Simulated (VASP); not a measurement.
The VASP input:

INCAR:
```
SYSTEM = ZrPbO3
ALGO = Normal
EDIFF = 1E-6
ENCUT = 520
ISIF = 2
ISMEAR = 0
LASPH = .True.
LCHARG = .False.
LMAXMIX = 4
LMIXTAU = .True.
LREAL = .False.
LWAVE = .False.
METAGGA = R2SCAN
NELM = 60
PREC = Accurate
SIGMA = 0.02
```

KPOINTS:
```
k-points
0
Gamma
  6 6 6
  0 0 0
```

POSCAR:
```
ZrPbO3
1.0
    4.1419200000      0.0000000000      0.0000000000
    0.0000000000      4.1419200000      0.0000000000
    0.0000000000      0.0000000000      4.1419200000
Zr Pb O
1 1 3
Direct
    0.0000000000      0.0000000000      0.0000000000
    0.5000000000      0.5000000000      0.5000000000
    0.5000000000      0.0000000000      0.0000000000
    0.0000000000      0.0000000000      0.5000000000
    0.0000000000      0.5000000000      0.0000000000
```

KPOINTS_OPT:
```
path GXMGRX,MR
20
line-mode
reciprocal
 0.0000000000  0.0000000000  0.0000000000  G
 0.0000000000  0.5000000000  0.0000000000  X

 0.0000000000  0.5000000000  0.0000000000  X
 0.5000000000  0.5000000000  0.0000000000  M

 0.5000000000  0.5000000000  0.0000000000  M
 0.0000000000  0.0000000000  0.0000000000  G

 0.0000000000  0.0000000000  0.0000000000  G
 0.5000000000  0.5000000000  0.5000000000  R

 0.5000000000  0.5000000000  0.5000000000  R
 0.0000000000  0.5000000000  0.0000000000  X

 0.5000000000  0.5000000000  0.0000000000  M
 0.5000000000  0.5000000000  0.5000000000  R
```

System: cubic perovskite-type ZrPbO3, space group Pm-3m, 5 atoms in the cell.

VASP 6.6.1; r2SCAN, VASP PAW PBE potentials, release 64 (Zr_sv, Pb_d, O), no spin polarisation, no spin-orbit coupling, 6×6×6 k mesh, 520 eV cutoff.

What does the calculation give for the electronic structure?

There is a gap; over the k points computed it is 2.88 eV (direct to within 0.02 eV). Within the window shown, the tallest peak of the filled states lies 0.8 eV under the valence-band top, at about 6.4 states per eV and cell.

The PAW data sets were made with another functional. Spin-orbit coupling is left out, which matters for Pb. ZrPbO3 is cubic only at high temperature; at room temperature it is distorted. The cell was derived from a database entry in an earlier step, so it needn't be the measured one.

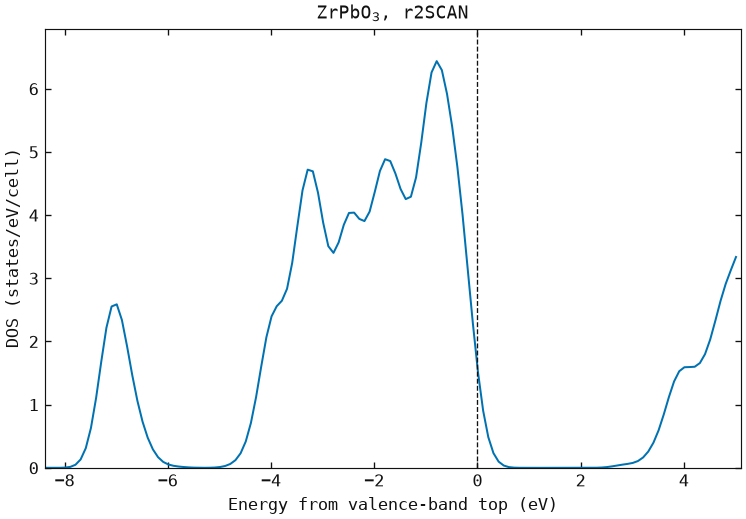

Density of states. Energies are counted from the top of the valence band. The DOS curve is built from the levels of the k mesh with Gaussians 0.55 eV wide, which also blur the band edges; ripples of that width can come from the mesh.

Timing: the r2SCAN band structure behind this (5 atoms in its input) took 3.9 min of wall time on one MPI rank of Intel Xeon Platinum 8488C (Sapphire Rapids). Command: `mpirun -np 1 vasp_std > vasp.out`. The host was shared, so the time is rough.
